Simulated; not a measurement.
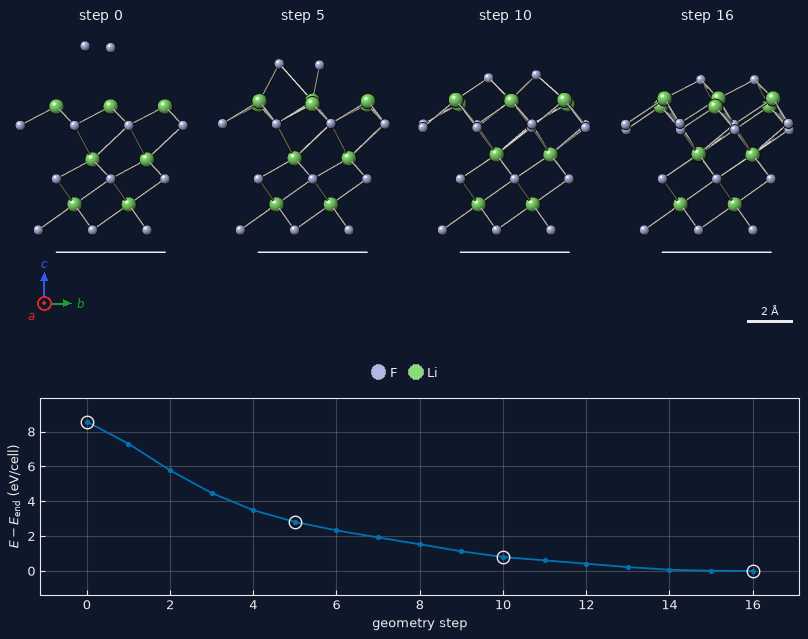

Frames of a constrained relaxation of a slab of composition Li6F7 (cut from the Fm-3m phase), marked on the history of the run. The picture is a ball-and-stick view of the cell of the calculation, outlined in the plane, without the vacuum (origin shifted), seen along the a axis.

Case: 1 F2 a cell, tilted, over a top Li site. The slab is the (1 1 1) face of LiF with F2 on it. 12 atoms are held fixed.

These are results of DFT PBE+D3(BJ), scalar-relativistic, plane waves, PAW, not measurements.

Input file:
```yaml
crystal:
  lattice:
    - [5.6574267962, 0.0, 0.0]
    - [-2.8287133981, 4.8994753256, 0.0]
    - [0.0, 0.0, 23.850187045]
  atoms:
    - { symbol: F, position: [0.1666666667, 0.3333333333, 0.3354271388] }
    - { symbol: F, position: [0.1666666667, 0.8333333333, 0.3354271388] }
    - { symbol: F, position: [0.6666666667, 0.3333333333, 0.3354271388] }
    - { symbol: F, position: [0.6666666667, 0.8333333333, 0.3354271388] }
    - { symbol: Li, position: [0.3333333333, 0.1666666667, 0.3838467762] }
    - { symbol: Li, position: [0.3333333333, 0.6666666667, 0.3838467762] }
    - { symbol: Li, position: [0.8333333333, 0.1666666667, 0.3838467762] }
    - { symbol: Li, position: [0.8333333333, 0.6666666667, 0.3838467762] }
    - { symbol: F, position: [0.5, 0.5, 0.4322664136] }
    - { symbol: F, position: [0.5, 0.0, 0.4322664136] }
    - { symbol: F, position: [0.0, 0.5, 0.4322664136] }
    - { symbol: F, position: [0.0, 0.0, 0.4322664136] }
    - { symbol: Li, position: [0.6666666667, 0.3333333333, 0.4690051195] }
    - { symbol: Li, position: [0.6666666667, 0.8333333333, 0.4690051195] }
    - { symbol: Li, position: [0.1666666667, 0.3333333333, 0.4690051195] }
    - { symbol: Li, position: [0.1666666667, 0.8333333333, 0.4690051195] }
    - { symbol: F, position: [0.8333333333, 0.6666666667, 0.5335062181] }
    - { symbol: F, position: [0.8333333333, 0.1666666667, 0.5335062181] }
    - { symbol: F, position: [0.3333333333, 0.6666666667, 0.5335062181] }
    - { symbol: F, position: [0.3333333333, 0.1666666667, 0.5335062181] }
    - { symbol: Li, position: [0.0, 0.5, 0.5692018192] }
    - { symbol: Li, position: [0.0, 0.0, 0.5692018192] }
    - { symbol: Li, position: [0.5, 0.5, 0.5692018192] }
    - { symbol: Li, position: [0.5, 0.0, 0.5692018192] }
    - { symbol: F, position: [0.5, 0.0, 0.6807313429] }
    - { symbol: F, position: [0.2380320455, -0.2354608148, 0.6839220935] }
basis:
  ecutwfc: 420
kpoints:
  mp_grid: { grid: [3, 3, 1] }
hamiltonian:
  xc: pbe
  dispersion: d3bj
scf:
  occupations: { method: gaussian, width: 0.05 }
output:
  forces: true
  eigenvalues: true
relax:
  adjacent_minimum: "off"
  f_tol: 0.04
  max_steps: 100
  constraints: [{ sites: [0, 1, 2, 3, 4, 5, 6, 7, 8, 9, 10, 11] }]
efield:
  axis: 3
  dipole_correction: true
  ramp_width: 0.04
```

Launched with:
```bash
dft run input.yaml --threads 2 --pin off --max-ram 5120MiB --backend cpu --events-out ev --progress --plain --runs-dir out
```

### Describe the path.

The atom that moves furthest is F25 (2.25 Å at 50° to the normal (−c side)). Largest moves by element: F 2.25 Å, Li 0.41 Å. The lattice vectors keep their values. Among the contacts that change: Li23–F25 3.883 → 1.781 Å, Li21–F25 3.883 → 1.837 Å, Li22–F26 3.587 → 1.778 Å, F25–F26 1.415 → 2.827 Å. New near contacts form: Li21–F25 (3.88 → 1.84 Å), Li21–F26 (3.09 → 1.85 Å), Li22–F26 (3.59 → 1.78 Å), Li23–F25 (3.88 → 1.78 Å). Among the angles between lasting bonds that change: Li23–F20–Li24 100.3° → 82.3°, Li22–F20–Li24 100.3° → 82.7°, F18–Li24–F19 100.3° → 84.1°. After 16 geometry steps the energy has fallen by 8.573 eV per cell of the calculation. The largest force component left free by the constraints goes from 6.3 to 0.035 eV/Å. From step 0 to 5: F26 moves most (0.91 Å), energy −5.758 eV per cell of the calculation. From step 5 to 10: F25 moves most (0.88 Å), energy −2.017 eV per cell of the calculation. From step 10 to 16: F25 moves most (1.06 Å), energy −0.799 eV per cell of the calculation.

```csv
step,"E − E(0), meV/atom","largest force component, eV/Å"
0,0.00,6.3499
1,-48.65,5.6095
2,-107.45,3.8062
3,-157.59,1.8595
4,-195.56,1.6861
5,-221.45,1.5584
6,-240.23,0.6867
7,-255.70,0.6263
8,-270.82,0.6311
9,-286.32,0.5651
10,-299.01,0.5429
11,-306.34,0.4860
12,-313.71,0.3626
13,-321.26,0.4517
14,-327.03,0.2129
15,-329.27,0.0572
16,-329.74,0.0349
```

Limits of the set-up: the k-point mesh may be coarse for a cell with partly filled bands; the periodic images lie only 5.7 Å apart, so the values are limited by the cell's size.

Time and hardware: the PBE+D3(BJ) relaxation behind this (26 atoms in its input) took 7.2 min of wall time on 2 threads of Arm Neoverse V2, with a peak memory of 1.2 GiB. The host was shared with other jobs. The program was a development build.
